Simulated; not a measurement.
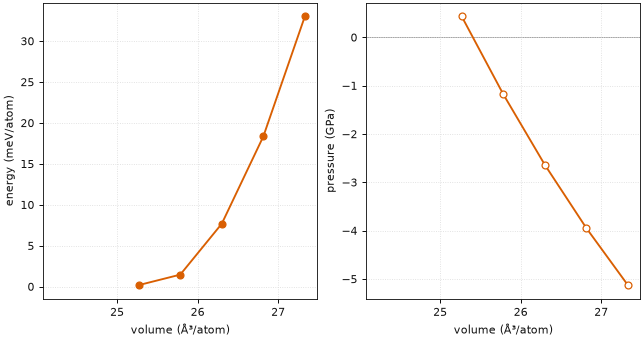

The plot gives the computed energy and pressure against volume for ZrSe₂, space group P-3m1 (No. 164).

Cell as given: a = 3.798 Å, b = 3.798 Å, c = 6.192 Å, α = 90.00°, β = 90.00°, γ = 120.00°; 3 atoms.

Computed with an electronic-structure code: all-electron LAPW DFT, no spin polarisation; energies at scaled volumes of the given cell, shape and fractions fixed, counted from the fit's minimum, third-order Birch-Murnaghan fit. Level: PBEsol.

- k mesh: 8×8×5
- occupations: Fermi–Dirac
- smearing width: 0.05 eV
- potentials: all electron LAPW, scalar relativistic
- program settings: basis error eV/atom 0.002

The points at volume 24.24 Å³/atom and 24.75 Å³/atom are left out of the plot. What values does the calculation give there?

```
volume (Å³/atom)  energy (meV/atom)  pressure (GPa)
           24.24              14.60            4.20
           24.75               4.35            2.22
```

Limits of the calculation: the atomic fractions, and in a volume scan the shape, are frozen while scaling, which makes layered, chain and framework solids too stiff.

Run time: the PBEsol equation of state behind this (3 atoms in its input) took 1.9 min (wall time) on 2 threads of Intel Xeon Platinum 8375C (Ice Lake). The host was shared, so the time is rough. The program was a development build.
